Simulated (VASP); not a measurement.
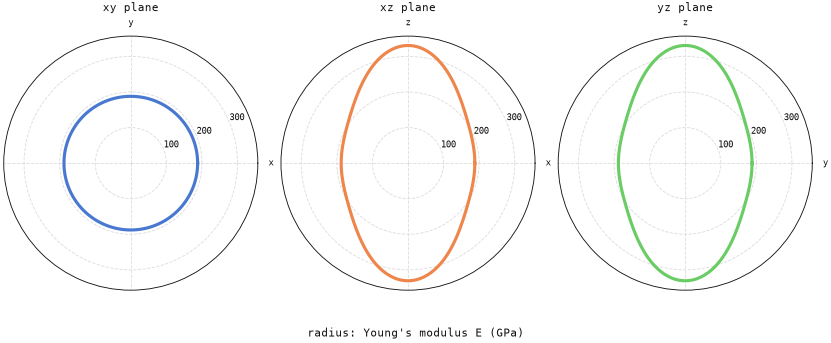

The plot gives the computed Young's modulus as a function of direction in the xy, xz and yz planes.

Computed with VASP 6.6.1: plane-wave DFT, no spin polarisation; elastic constants in Voigt order on the axes of the given cell. Level: PBEsol.

Q: For which of these solids was it computed?
A. GaP, F-43m (No. 216), 20.1 Å³/atom
B. BAs, Pm-3m (No. 221), 12.2 Å³/atom
C. Si, P6/mmm (No. 191), 14.7 Å³/atom

A: C, Si: E along x, y, z: 188, 188, 331 GPa. The others give: BAs, E along x, y, z: 404, 404, 404 GPa; GaP, E along x, y, z: 98, 98, 98 GPa.

For BAs, limits of the calculation: imaginary modes.

Cost: 3 timed runs behind this (PBEsol elastic-constant) took 57 s to 6.2 min of wall time each, on one MPI rank of AMD EPYC 7R43 (Zen 3) or Intel Xeon Platinum 8488C (Sapphire Rapids). The hosts were shared, so the times are rough.
